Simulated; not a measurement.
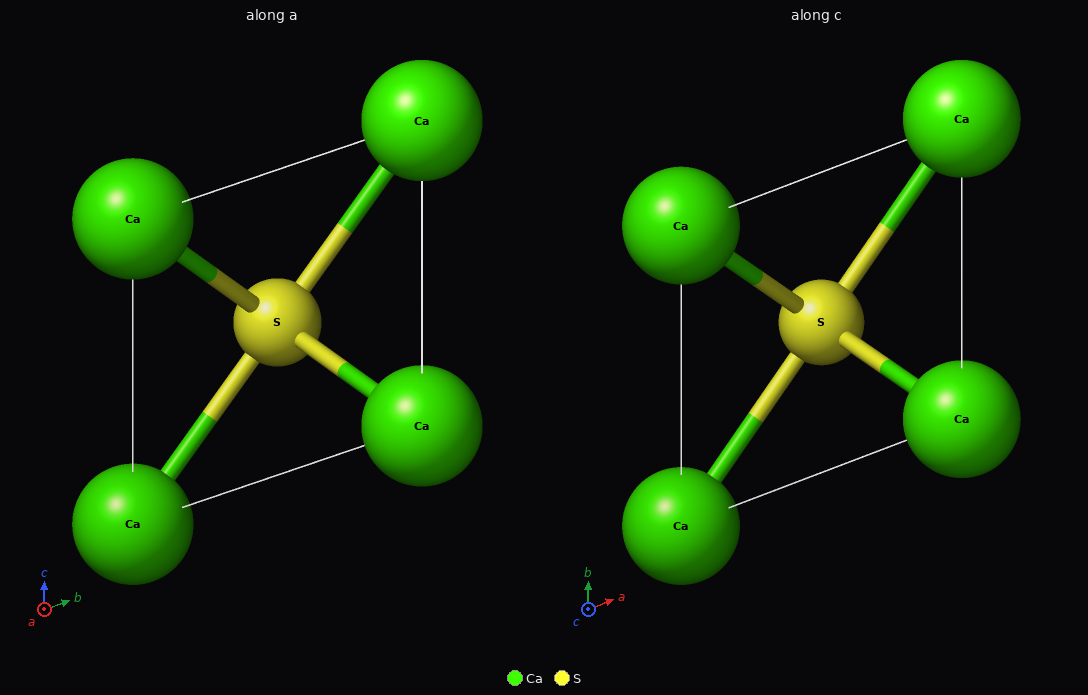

The figure gives a ball-and-stick picture of the atoms, viewed along the a axis and along the c axis. The simulation cell is outlined; an atom on or near a face, edge or corner is repeated at each equivalent position.

Here is the input:
```yaml
crystal:
  lattice:
    - [0.0, 2.771925, 2.843]
    - [2.771925, 0.0, 2.843]
    - [2.771925, 2.771925, 0.0]
  atoms:
    - { symbol: Ca, position: [0.0, 0.0, 0.0] }
    - { symbol: S, position: [0.5, 0.5, 0.5] }
basis:
  ecutwfc: 420
kpoints:
  mp_grid: { grid: [8, 8, 8] }
hamiltonian:
  xc: pbesol
scf:
  occupations: { method: gaussian, width: 0.05 }
output:
  forces: true
  stress: true
  eigenvalues: true
  write_density: true
  write_potential: true
  elf: true
  volumetric_format: npy
```
Run as:
```sh
dft run input.yaml --threads 1 --pin off --max-ram 1228MiB --backend cpu --events-out ev --progress --plain --runs-dir out
```

Calculation details: DFT PBEsol, scalar-relativistic, plane waves, PAW; plane-wave cutoff 420 eV, k-points on an 8×8×8 grid, Gaussian smearing of 0.05 eV, no spin polarisation.

Is it conducting or gapped at this level?

Answer. A semiconductor at this level, with a gap of 2.08 eV on the k-mesh (the true edges may lie between mesh points, so the gap can be somewhat smaller).

Under what pressure is the structure?

Answer. The computed pressure is 1.6 GPa (compressed: it would expand). The stress isn't hydrostatic: its largest component is 2.6 GPa in size.

Its origin is a structure as deposited in the Crystallography Open Database. The cell was then strained or its atoms displaced on purpose. It was run through an electronic-structure code as a DFT input.

Time and hardware: the PBEsol single point behind this (2 atoms in its input) took 4.3 s (wall time) on one thread of Arm Neoverse N1, with a peak memory of 0.32 GiB. The host was shared, so the time is rough. The program was a development build.
